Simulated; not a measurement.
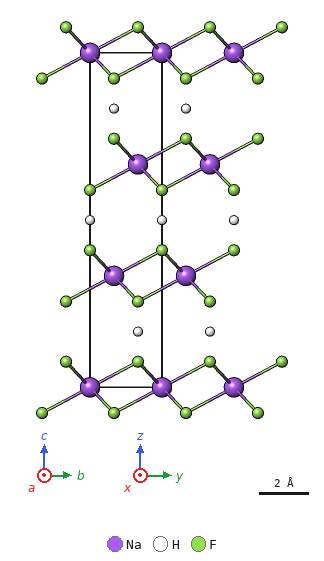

Solid NaHF2 (R-3m): the cell is strained in shear in the yz plane, with the atoms kept at their fractional coordinates. x, y and z are the Cartesian axes of the input. The picture shows the reference cell. The picture is a ball-and-stick view of the conventional cell (3 times the calculation's cell), repeated 2 × 2 × 1 with one cell outlined, seen along the a axis. Lengths and directions refer to the drawn axes.

The calculation used DFT r2SCAN, scalar-relativistic, plane waves, PAW. Settings: plane-wave cutoff 500 eV; k-point mesh 12 × 12 × 12; occupations gaussian; smearing width 0.05 eV; no spin polarisation. Energies (free energies at the smearing named) are counted from the cell as listed in its source, which wasn't relaxed.

Input
```yaml
crystal:
  lattice:
    - [1.7284452171, 0.9979183114, 4.6388706988]
    - [-1.7284452171, 0.9979183114, 4.6388706988]
    - [0.0, -1.9958366228, 4.6388706988]
  atoms:
    - { symbol: Na, position: [0.0, 0.0, 0.0] }
    - { symbol: H, position: [0.5, 0.5, 0.5] }
    - { symbol: F, position: [0.41, 0.41, 0.41] }
    - { symbol: F, position: [0.59, 0.59, 0.59] }
basis:
  ecutwfc: 500
kpoints:
  mp_grid: { grid: [12, 12, 12] }
hamiltonian:
  xc: r2scan
scf:
  occupations: { method: gaussian, width: 0.05 }
output:
  forces: true
  stress: true
  eigenvalues: true
```

Launched with:
```bash
dft run input.yaml --threads 1 --pin off --max-ram 2560MiB --backend cpu --events-out ev --progress --plain --runs-dir out
```

**Predict the energy profile (the strain: −0.040, −0.020, 0.000, 0.010, 0.030, 0.040).**

```tsv
engineering shear strain	energy change (meV/atom)
−0.040	1.64
−0.020	0.41
0.000	0.00
0.010	0.10
0.030	0.90
0.040	1.59
```

Of the computed points the lowest is at the strain 0.00, 0.00 meV/atom. At the ends of the scan the energy is 1.64 meV/atom (−0.04) and 1.59 meV/atom (0.04). The unrelaxed reference is under a pressure of −5.3 GPa. The distortion takes the space group from R-3m to C2/m. At the strain −0.04 the cell of the drawing goes b 3.457 → 3.457 Å, c 13.917 → 13.919 Å, α 90.0° → 92.0°.

As a plot:

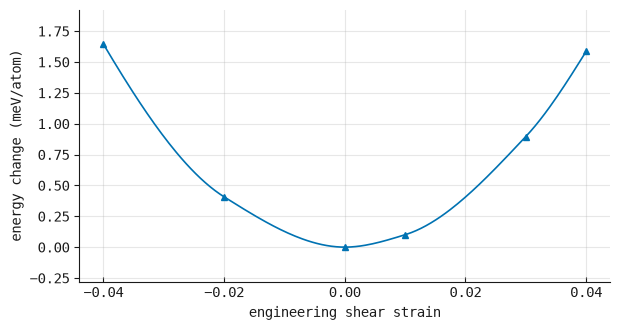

Run times: 6 of the runs behind this (r2SCAN single point; inputs of 4 atoms) needed 19 to 45 s of wall time each (median 45 s), on one thread of Arm Neoverse V1. The hosts were shared, and the program was a development build.
